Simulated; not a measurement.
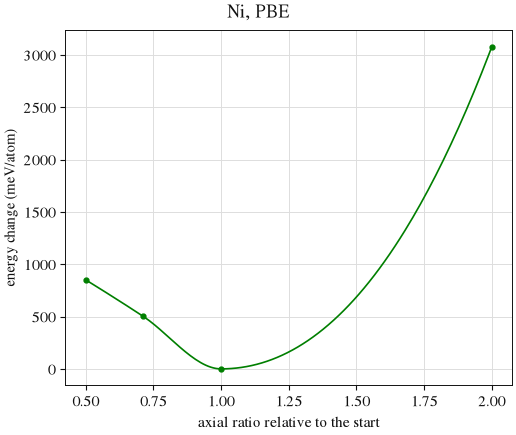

**Figure.** Energy change against relative axial ratio for Ni, space group Fm-3m (No. 225).

The energy change is 851 meV/atom at relative axial ratio 0.50 and 3079 meV/atom at 2.00; the lowest computed point is at relative axial ratio 1.00 (0 meV/atom), and no other minimum shows.

Computed with an electronic-structure code: deformation of a crystal at fixed volume, lengths along the axis scaled against those across it, fractional coordinates fixed, by plane-wave density functional theory with PAW datasets, free energies less that of the undisturbed cell; scalar-relativistic. Level: PBE, collinear spin.

```
       setting                                             value
   wave cutoff                                            420 eV
        k mesh                                          32×32×32
   occupations                                          Gaussian
smearing width                                           0.15 eV
       k shift                            (0, 0, 0) (mesh steps)
         start                                           relaxed
          path                                          trigonal
axis direction  (0.5774, 0.5774, 0.5774) (Cartesian unit vector)
```

Structure:
```xyz
1
Lattice="0.0000 1.7593 1.7593 1.7593 0.0000 1.7593 1.7593 1.7593 0.0000" Properties=species:S:1:pos:R:3 pbc="T T T"
Ni    0.0000    0.0000    0.0000
```

Note: state may not be the lowest.

Cost: 4 of the runs behind this (PBE single point) took 25 s to 4.5 min of wall time each, on one thread of Arm Neoverse V2. Launch command: `dft run input.yaml --threads 1 --pin off --max-ram 2560MiB --backend cpu --events-out ev --progress --plain --runs-dir out`. The hosts were shared, so the times are rough. The program was a development build.
